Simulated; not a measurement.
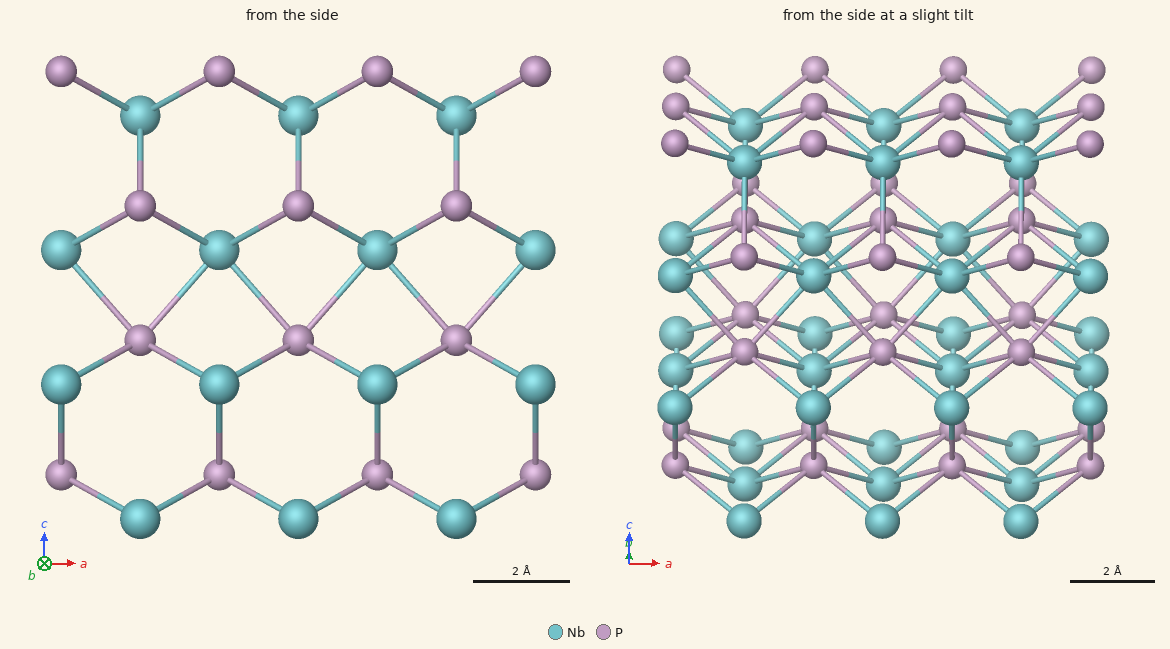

A ball-and-stick picture of a periodic slab, seen from the side and from the side at a slight tilt. The surface normal points up in side views; the vacuum is left out. 3×2 cells are drawn in the plane, with atoms at the edges repeated.

The cell holds 4 Nb, 4 P.

Q: What is exposed at the top and at the bottom?

A: The top face ends in P, the bottom face in Nb. The faces differ, so the slab can carry a dipole.

Q: What height do the atoms span?

A: About 9 Å from the lowest to the highest atom.

Q: What layers make up the slab, from top to bottom?

A: Eight planes: P / Nb / P / Nb / P / Nb / P / Nb.

Origin of the cell: a structure listed in the Materials Project. The crystal was then opened or pressed together across a cut. It went into a calculation with the program.

At this level of theory the run's own cell isn't at rest (forces up to 1.0 eV/Å), so its distances can differ from those at equilibrium, the more so the softer the solid.

Timing: a run of the PBEsol single point behind this (8 atoms in its input) took 47 s (wall time) on 2 threads of Intel Xeon Platinum 8488C (Sapphire Rapids), with a peak memory of 1.3 GiB. The host was shared, and the program was a development build.
